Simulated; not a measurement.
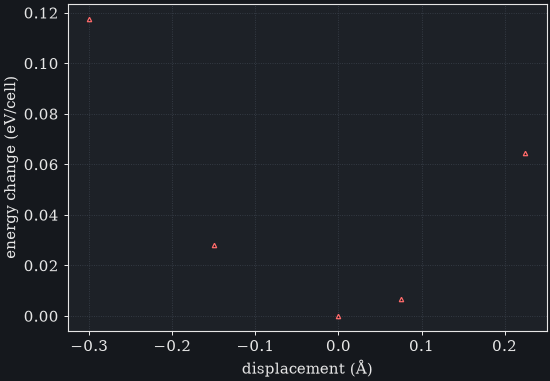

Plotted: energy change against displacement for MgSe, space group Fm-3m (No. 225).

Starting cell:
```yaml
crystal:
  lattice:
    - [0.00000, 2.72550, 2.72550]
    - [2.72550, 0.00000, 2.72550]
    - [2.72550, 2.72550, 0.00000]
  atoms:
    - { symbol: Mg, position: [0.00000, 0.00000, 0.00000] }
    - { symbol: Se, position: [0.50000, 0.50000, 0.50000] }
```

Computed with an electronic-structure code: all atoms of one element of a crystal moved along a line, all else fixed, by plane-wave density functional theory with PAW datasets, free energies less that of the undisturbed cell; scalar-relativistic. Level: r2SCAN, no spin polarisation.

- wave cutoff: 500 eV
- k mesh: 8×8×8
- occupations: Gaussian
- smearing width: 0.05 eV
- k shift: (0, 0, 0) (mesh steps)
- start: as given
- moved element: Mg
- direction: (0, −0.7071, −0.7071) (Cartesian unit vector)

Is the given structure stable along this path?

Answer. Yes: the energy rises on both sides of the starting structure, which is therefore a minimum along this path.

Note: reference crystal is not relaxed.

Time and hardware: 5 of the runs behind this (r2SCAN single point; inputs of 2 atoms) took 4.3 to 14 s of wall time each (median 14 s), on one thread of Arm Neoverse V1 (where recorded). Some hosts were shared, and the program was a development build.
